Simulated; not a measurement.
System: Co, space group Fm-3m (No. 225).

Starting cell:
```xyz
1
Lattice="0.0000 1.7567 1.7567 1.7567 0.0000 1.7567 1.7567 1.7567 0.0000" Properties=species:S:1:pos:R:3 pbc="T T T"
Co    0.0000    0.0000    0.0000
```

Method: periodic Kohn-Sham DFT of a crystal at fixed atoms, scaled to the stated factor times the given cell; pressure positive in compression. Level: PBE, collinear spin. The state reached is ferromagnetic.

- method: frozen-core PAW
- relativity: scalar
- k mesh: 18×18×18
- occupations: Fermi–Dirac
- smearing width: 0.05 eV
- wave cutoff: 420 eV
- PAW set: soft_2

V(given) is 10.84 Å³/atom.

What does the calculation give for the pressure and cell moment against V/V(given)? The V/V(given) takes the values 0.950, 0.975, 1.000, 1.025, 1.050.

The pressure falls from 14.0 GPa at V/V(given) 0.950 to −8.1 GPa at 1.050, and changes sign near 1.005. The cell moment rises from 1.611 μB at V/V(given) 0.950 to 1.677 μB at 1.050. The volume at zero pressure from a fit of the pressures is 10.9 Å³/atom. The bulk modulus from that fit is 214 GPa.

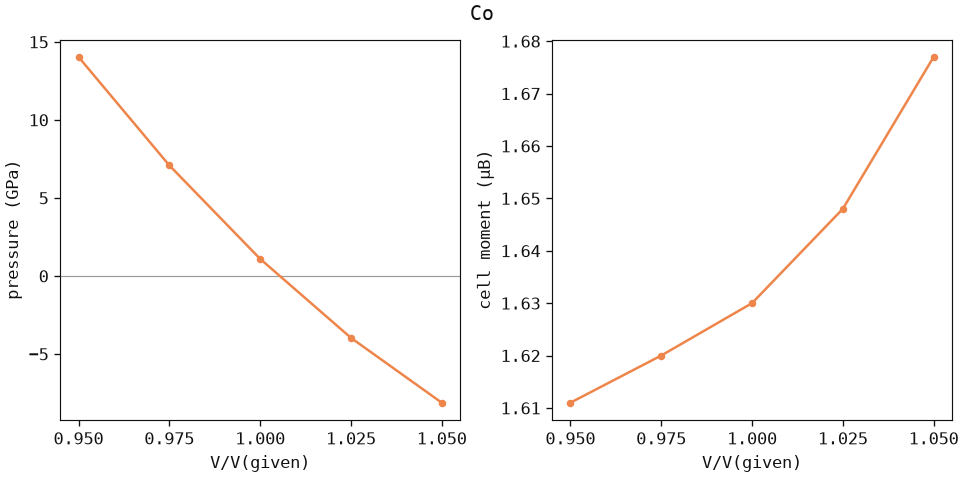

Limits of the calculation: the moment on Co can depend on the start.

Run times: 5 timed runs behind this took 6 to 11 s of wall time each (median 6.7 s), on one thread of Arm Neoverse V2. Launch command: `dft run input.yaml --threads 1 --pin off --max-ram 3072MiB --backend cpu --events-out ev --progress --plain --runs-dir out`. The hosts were shared, and the program was a development build.
